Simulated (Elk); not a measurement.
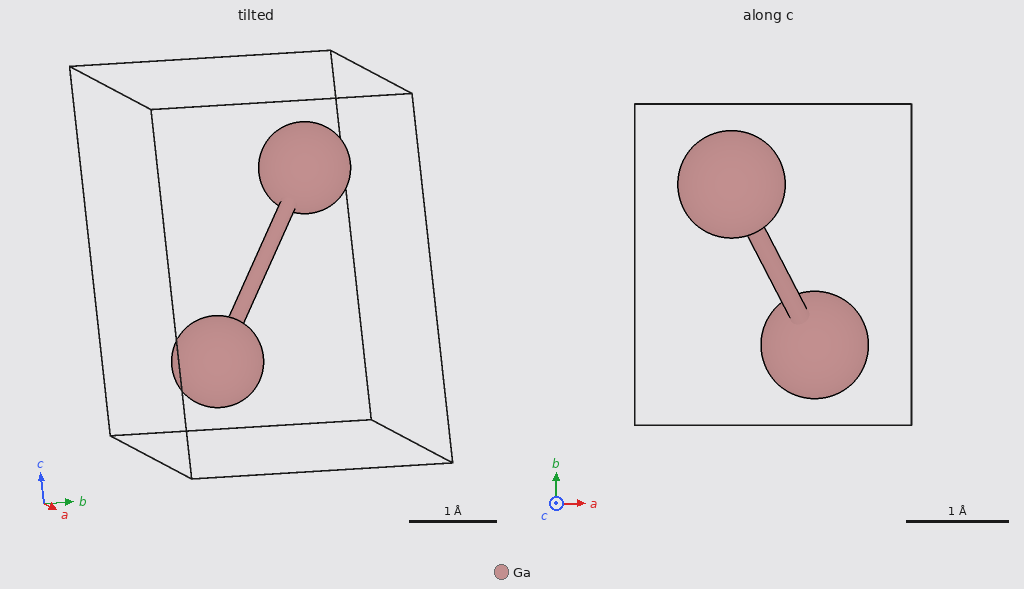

View slightly off an axis and along the c axis, drawn as a ball-and-stick model. The parallelepiped is the conventional unit cell.

Unit-cell dimensions: a = 2.900 Å, b = 3.170 Å, c = 4.316 Å, α = 90.00°, β = 109.63°, γ = 90.00°.

Treated as bonds: Ga–Ga up to 2.98 Å (cut-off distances).

Question: What is the number of atoms per cell?

Answer: 2 (gallium), counting shared atoms by their share.

Question: What is the Hermann-Mauguin symbol of the space group?

Answer: P2_1/m (No. 11), with Ga on 2e.

The structure comes from a measured structure from the Crystallography Open Database. The cell was then strained or its atoms displaced on purpose. A calculation with Elk used it as input.

Time and hardware: the Elk run behind this (2 atoms in its input) needed 4.6 min on one thread (processor not recorded). The command was `OMP_NUM_THREADS=1 elk`.
